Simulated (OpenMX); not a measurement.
**Energy of SiO2 along an even scaling of the cell**

System: SiO2 (12 atoms in the cell).
Method: Kohn-Sham DFT of a periodic cell, LDA, OpenMX 2013 LDA set, no spin polarisation (OpenMX 3.8.5).

The 7 runs differ only in the geometry, by an even scaling of the cell at fixed fractional positions. The structure derives from a Materials Project entry.

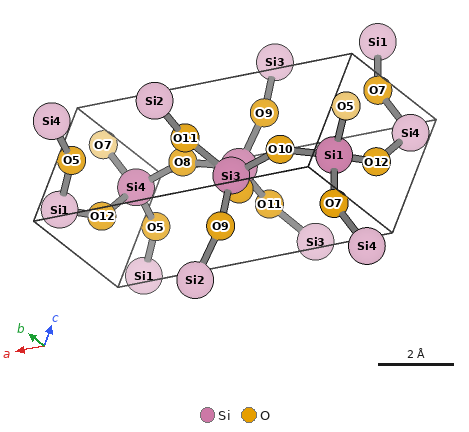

Figure 1. The structure of run 4 (ball-and-stick view of the cell of the calculation, seen at an oblique angle; neighbours outside the cell are drawn fainter; atoms are numbered from 1 in the order of the input). An atom can appear more than once, as a periodic image.

## Input of run 4
```
System.CurrrentDirectory             ./
System.Name                          SiO2
DATA.PATH                            ./DFT_DATA13
level.of.stdout                      1
level.of.fileout                     0
Species.Number                       2
<Definition.of.Atomic.Species
  Si  Si7.0-s2p2d1           Si_CA13
  O   O6.0-s2p2d1            O_CA13
Definition.of.Atomic.Species>

Atoms.Number                         12
Atoms.SpeciesAndCoordinates.Unit     FRAC
<Atoms.SpeciesAndCoordinates
    1  Si    0.0626709400    0.6597634300    0.3313265200   2.000  2.000
    2  Si    0.5626709400    0.3313265200    0.6597634300   2.000  2.000
    3  Si    0.4373290600    0.6597634300    0.3313265200   2.000  2.000
    4  Si    0.9373290600    0.3313265200    0.6597634300   2.000  2.000
    5  O     0.9566802700    0.9680721200    0.5346744700   3.000  3.000
    6  O     0.5000000000    0.3965832200    0.3965832200   3.000  3.000
    7  O     0.0433197300    0.5346744700    0.9680721200   3.000  3.000
    8  O     0.7500000000    0.4263874800    0.7387680100   3.000  3.000
    9  O     0.4566802700    0.5346744700    0.9680721200   3.000  3.000
   10  O     0.2500000000    0.7387680100    0.4263874800   3.000  3.000
   11  O     0.5433197300    0.9680721200    0.5346744700   3.000  3.000
   12  O     0.0000000000    0.3965832200    0.3965832200   3.000  3.000
Atoms.SpeciesAndCoordinates>

Atoms.UnitVectors.Unit               Ang
<Atoms.UnitVectors
     8.2770600300    0.0000000000    0.0000000000
     0.0000000000    4.4043379700    2.4810154021
     0.0000000000   -4.4043379700    2.4810154021
Atoms.UnitVectors>

scf.XcType                           LDA
scf.SpinPolarization                 off
scf.ElectronicTemperature            580.226
scf.energycutoff                     400.0
scf.maxIter                          100
scf.EigenvalueSolver                 band
scf.Kgrid                            5 7 7
scf.Mixing.Type                      rmm-diisk
scf.Init.Mixing.Weight               0.05
scf.Min.Mixing.Weight                0.001
scf.Max.Mixing.Weight                0.3
scf.Mixing.History                   25
scf.Mixing.StartPulay                8
scf.criterion                        1.0e-8
scf.stress.tensor                    on
MD.Type                              nomd
Band.dispersion                      on
Band.Nkpath                          12
<Band.kpath
    8   0.000000  0.000000  0.000000    0.000000  0.329330  0.329330  G X
    4   0.000000  0.329330  0.329330    0.000000  0.000000  0.500000  X S
    4   0.000000  0.000000  0.500000    0.500000  0.000000  0.500000  S R
    4   0.500000  0.000000  0.500000    0.500000  0.329330  0.329330  R A
    8   0.500000  0.329330  0.329330    0.500000  0.000000  0.000000  A Z
    4   0.500000  0.000000  0.000000    0.000000  0.000000  0.000000  Z G
    7   0.000000  0.000000  0.000000    0.000000 -0.500000  0.500000  G Y
    4   0.000000 -0.500000  0.500000    0.000000 -0.329330  0.670670  Y X1
    4   0.000000 -0.329330  0.670670    0.500000 -0.329330  0.670670  X1 A1
    4   0.500000 -0.329330  0.670670    0.500000 -0.500000  0.500000  A1 T
    4   0.500000 -0.500000  0.500000    0.000000 -0.500000  0.500000  T Y
    7   0.500000  0.000000  0.000000    0.500000 -0.500000  0.500000  Z T
Band.kpath>
```

Command:
```bash
openmx SiO2.dat -nt 1 > SiO2.std
```

Run 5 has the same physical settings and fractional positions; its lattice vectors (Å) are:
```
   8.331877    0.000000    0.000000
   0.000000    4.433507    2.497446
   0.000000   -4.433507    2.497446
```

## Results, with one run withheld

| run | volume per atom (Å³) | free energy per atom, from the lowest run given (meV) | gap on the mesh (eV) |
| --- | --- | --- | --- |
| 1 | 14.170 | 42.96 | 6.57 |
| 2 | 14.471 | 21.21 | 6.45 |
| 3 | 14.773 | 7.13 | 6.33 |
| 4 | 15.074 | 0.00 | 6.20 |
| 5 | 15.376 | ? | ? |
| 6 | 15.677 | 3.97 | 5.92 |
| 7 | 15.979 | 13.94 | 5.77 |

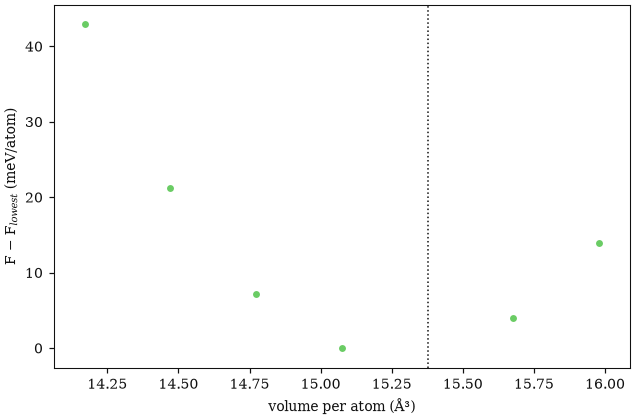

Figure 2. Free energy per atom of the runs given; the dotted line marks run 5.

Fit the runs given and predict run 5.

A cubic polynomial in V^(−2/3) (the Birch–Murnaghan form), fitted to the 6 runs given, misses them by at most 0.01 meV per atom. With x = V^(−2/3) − 0.16440 Å⁻², it reads F = 1.1143 + 2453.5 x + 6.4362e+05 x² + 2.436e+05 x³ (meV per atom). At run 5 it gives −0.85 meV per atom, and the run itself gives −0.86. The fit has its minimum at 15.267 Å³ per atom, where V d²F/dV² gives 158 GPa. Cell shape and fractional positions are held, so this is the stiffness under even scaling; the relaxed bulk modulus wasn't computed. The gap on the mesh goes, without turning, from 6.57 eV in run 1 to 5.77 eV in run 7; run 5 has 6.06 eV. These are gaps of this functional on this mesh, which can miss the band edges; they aren't the measured gap.

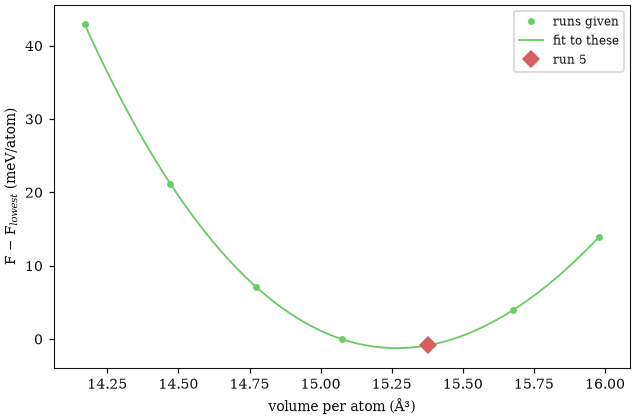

Figure 3. The fit and the withheld run.

## Some lines of the output (run 5)
```
[...]
  Cell_Volume =   1245.124783394981 (Bohr^3)
        Total energy (Hartree) at MD = 1
   kloop=0
   kloop=1
   kloop=122
```

Notes: With a small basis of atomic orbitals these values can differ much from converged plane-wave results.

Wall-clock times with 12 atoms in the input: LDA band structure, 5 min; LDA single point (6 runs), 4.9 to 5.4 min each. They ran on one thread of Arm Neoverse V2. Each time covers all that its run computed. The hosts were shared with other jobs.
